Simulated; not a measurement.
Take the following structure.

```xyz
10
Lattice="4.3531 0.0000 0.0000 0.0000 4.3531 0.0000 0.0000 0.0000 10.2396" Properties=species:S:1:pos:R:3 pbc="T T T"
Sr    0.0000    0.0000    0.0000
As    2.1766    2.1766    1.2724
As    0.0000    0.0000    3.8474
Pd    0.0000    2.1766    2.5599
Pd    2.1766    0.0000    2.5599
Sr    2.1766    2.1766    5.1198
As    0.0000    0.0000    6.3922
As    2.1766    2.1766    8.9672
Pd    2.1766    0.0000    7.6797
Pd    0.0000    2.1766    7.6797
```

> Interpret the file: composition, symmetry and coordination.

The stoichiometry is SrAs₂Pd₂. It is body-centred tetragonal, space group I4/mmm (No. 139). Among the common structure types it is ThCr₂Si₂ type. Content of the cell: 2 Sr, 4 As, 4 Pd (Z = 2). The coordination shell of Sr holds ten As and eight Pd (3.33 to 3.85 Å to As, 3.36 Å to Pd). Each As atom has five Sr, four Pd and one As (3.33 to 3.85 Å to Sr, 2.53 Å to Pd, 2.54 Å to As) around it. The bonds build a three-dimensional framework.

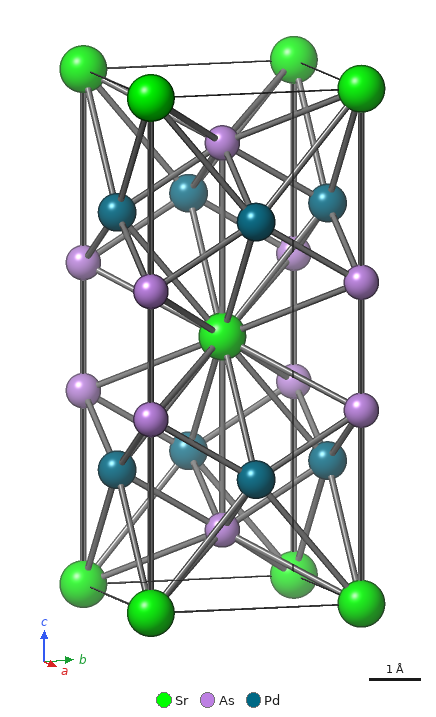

The image is a ball-and-stick drawing of a crystal, viewed slightly off an axis. The conventional unit cell is drawn as a box.

Origin of the cell: a structure listed in the Materials Project. Earlier steps of the study may have refined or changed the cell and positions. The program was used for an electronic-structure calculation on it.

Cost: the PBEsol single point behind this (5 atoms in its input) needed 28 s on 2 threads of Intel Xeon Platinum 8375C (Ice Lake), with a peak memory of 0.85 GiB. Launch command: `dft run input.yaml --threads 2 --pin off --max-ram 7168MiB --backend cpu --events-out ev --progress --plain --runs-dir out`. The host was shared, so the time is rough. The program was a development build.
